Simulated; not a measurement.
A series of calculations on C

## 1. Vibrations

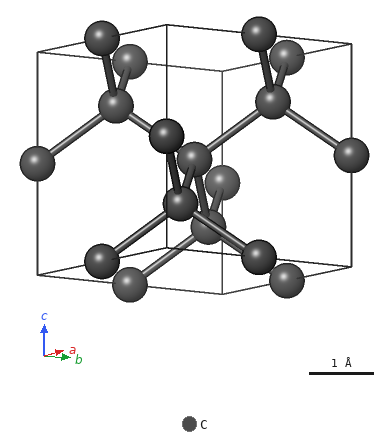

Lattice vibrations of a crystal of C, space group Fd-3m (No. 227), at the zone centre. A ball-and-stick model of the conventional cell (4 times the calculation's cell), seen from a free direction. Lengths and directions refer to the drawn axes.

The calculation used DFT PBEsol, scalar-relativistic, plane waves, PAW. Set-up: plane-wave cutoff 420 eV; k-point mesh 12 × 12 × 12; occupations fixed; no spin polarisation.

Frequencies are those without the non-analytic (LO–TO) term.

Question: Which optical modes does it have, at what frequencies, and is it stable there?

Answer: The calculation's cell holds 2 atoms, so there are 3 optical modes, in 1 level. The optical modes span T₂g. No level is unstable.

| level | symmetry | frequency (cm⁻¹) | activity |
| --- | --- | --- | --- |
| 1 | T₂g | 1306 | Raman-active |

The displacement patterns (one member of each degenerate set):

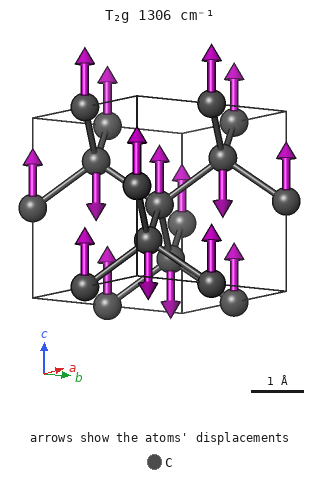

## 2. Vibrations

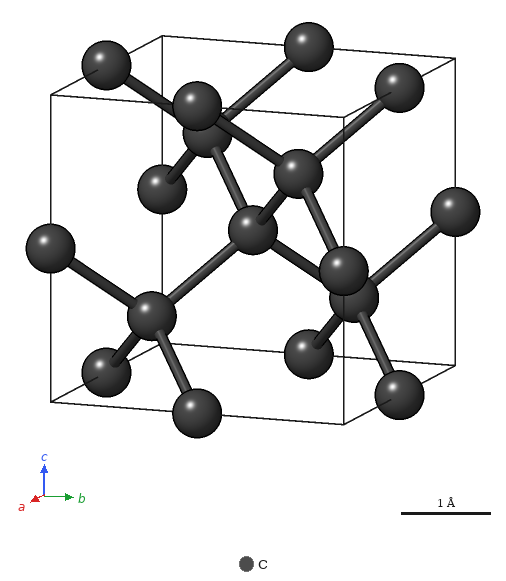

Phonons of crystalline C relaxed at 11 GPa, space group Fd-3m (No. 227), at the zone centre. The picture is a ball-and-stick view of the conventional cell (4 times the calculation's cell), seen slightly off an axis. Lengths and directions refer to the drawn axes.

These are results of an electronic-structure code, DFT PBEsol, scalar-relativistic, plane waves, PAW, not measurements.

Input
```yaml
crystal:
  lattice:
    - [0.0, 1.7630949044, 1.7630949044]
    - [1.7630949044, 0.0, 1.7630949044]
    - [1.7630949044, 1.7630949044, 0.0]
  atoms:
    - { symbol: C, position: [0.5, 0.5, 0.5] }
    - { symbol: C, position: [0.75, 0.75, 0.75] }
basis:
  ecutwfc: 420
kpoints:
  mp_grid: { grid: [12, 12, 12] }
hamiltonian:
  xc: pbesol
scf:
  occupations: { method: fixed }
output:
  eigenvalues: true
phonons:
  method: dfpt
  dielectric: true
  rigid_motions: translations
  eigenvectors: true
```

Command:
```bash
dft run input.yaml --threads 1 --pin off --max-ram 3072MiB --backend cpu --events-out ev --progress --plain --runs-dir out
```

Frequencies are those without the non-analytic (LO–TO) term.

> Which optical modes does it have, at what frequencies, and is it stable there?

The calculation's cell holds 2 atoms, so there are 3 optical modes, in 1 level. The optical modes span T₂g. No level is unstable.

```json
{"level": "1", "symmetry": "T₂g", "frequency (cm⁻¹)": "1337", "activity": "Raman-active"}
```

The displacement patterns (one member of each degenerate set):

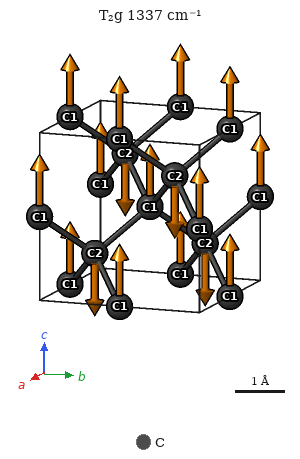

## 3. One mode

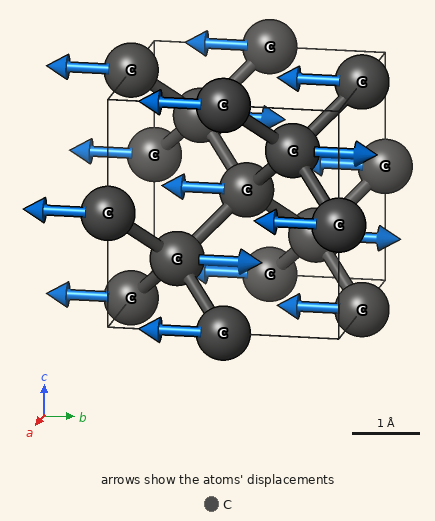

One vibrational mode of a crystal of C relaxed at 5 GPa at the zone centre. The blue arrows give the relative displacements of the atoms. The picture is a ball-and-stick view of the conventional cell (4 times the calculation's cell), seen slightly off an axis. Lengths and directions refer to the drawn axes.

All numbers below come from DFT PBEsol, scalar-relativistic, plane waves, PAW.

The input:
```yaml
crystal:
  lattice:
    - [0.0, 1.7704521176, 1.7704521176]
    - [1.7704521176, 0.0, 1.7704521176]
    - [1.7704521176, 1.7704521176, 0.0]
  atoms:
    - { symbol: C, position: [0.5, 0.5, 0.5] }
    - { symbol: C, position: [0.75, 0.75, 0.75] }
basis:
  ecutwfc: 420
kpoints:
  mp_grid: { grid: [12, 12, 12] }
hamiltonian:
  xc: pbesol
scf:
  occupations: { method: fixed }
output:
  eigenvalues: true
phonons:
  method: dfpt
  dielectric: true
  rigid_motions: translations
  eigenvectors: true
```

Run as
```bash
dft run input.yaml --threads 1 --pin off --max-ram 3072MiB --backend cpu --events-out ev --progress --plain --runs-dir out
```

Frequencies are those without the non-analytic (LO–TO) term.

> What mode is this, and where does it lie in the spectrum?

This is the T₂g mode (triply degenerate; one member of the set is drawn) at 1321 cm⁻¹, the only optical level, Raman-active by symmetry. All motion is along b; atoms of one kind move against one another, with no net shift of their sublattice.

## 4. Softest mode

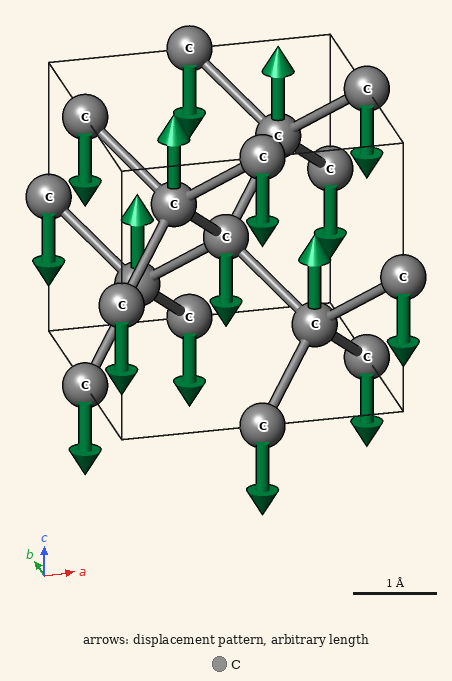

The lowest optical mode of crystalline C at 0.98 times its rest volume, space group Fd-3m (No. 227), at the zone centre. The green arrows are the displacements of the atoms (eigenvector over the root of the mass), of arbitrary overall length and sign. The picture is a ball-and-stick view of the conventional cell (4 times the calculation's cell), seen from a free direction. Lengths and directions refer to the drawn axes.

Level of theory: DFT PBEsol, scalar-relativistic, plane waves, PAW.

The input:
```yaml
crystal:
  lattice:
    - [0.0, 1.7649787203, 1.7649787203]
    - [1.7649787203, 0.0, 1.7649787203]
    - [1.7649787203, 1.7649787203, 0.0]
  atoms:
    - { symbol: C, position: [0.5, 0.5, 0.5] }
    - { symbol: C, position: [0.75, 0.75, 0.75] }
basis:
  ecutwfc: 420
kpoints:
  mp_grid: { grid: [12, 12, 12] }
hamiltonian:
  xc: pbesol
scf:
  occupations: { method: fixed }
output:
  eigenvalues: true
phonons:
  method: dfpt
  dielectric: true
  rigid_motions: translations
  eigenvectors: true
```

Launched with:
```bash
dft run input.yaml --threads 1 --pin off --max-ram 3072MiB --backend cpu --events-out ev --progress --plain --runs-dir out
```

Frequencies are those without the non-analytic (LO–TO) term.

### Is this crystal at a minimum with respect to the drawn distortion?

Yes: this softest mode has a real frequency, and so have all others here. That speaks for this wave vector alone: the rest of the zone wasn't checked in this run. This is the T₂g mode (triply degenerate; one member of the set is drawn) at 1333 cm⁻¹, the only optical level, Raman-active by symmetry. All motion is along c; atoms of one kind move against one another, with no net shift of their sublattice.

## 5. Softest mode

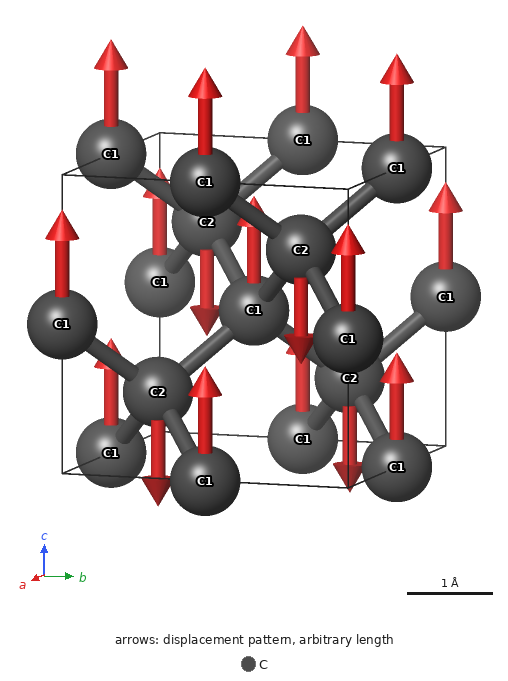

The lowest optical mode of a crystal of C at 1.02 times its rest volume, space group Fd-3m (No. 227), at the zone centre. Displacements are drawn as red arrows; their common scale and sign are arbitrary. A ball-and-stick model of the conventional cell (4 times the calculation's cell), seen slightly off an axis. Lengths and directions refer to the drawn axes.

All numbers below come from an electronic-structure code, DFT PBEsol, scalar-relativistic, plane waves, PAW. Set-up: plane-wave cutoff 420 eV; k-point mesh 12 × 12 × 12; occupations fixed; no spin polarisation.

Frequencies are those without the non-analytic (LO–TO) term.

> Is the structure stable against all modes at this point?

Yes: this softest mode has a real frequency, and so have all others here. That speaks for this wave vector alone: the rest of the zone wasn't checked in this run. This is the T₂g mode (triply degenerate; one member of the set is drawn) at 158.8 meV, the only optical level, Raman-active by symmetry. All motion is along c; atoms of one kind move against one another, with no net shift of their sublattice.

Time and hardware: 5 timed runs behind this (PBEsol phonon) took 17 to 21 s of wall time each (median 18 s), on one thread of Intel Xeon Platinum 8488C (Sapphire Rapids). The hosts were shared with other jobs. The program was a development build.
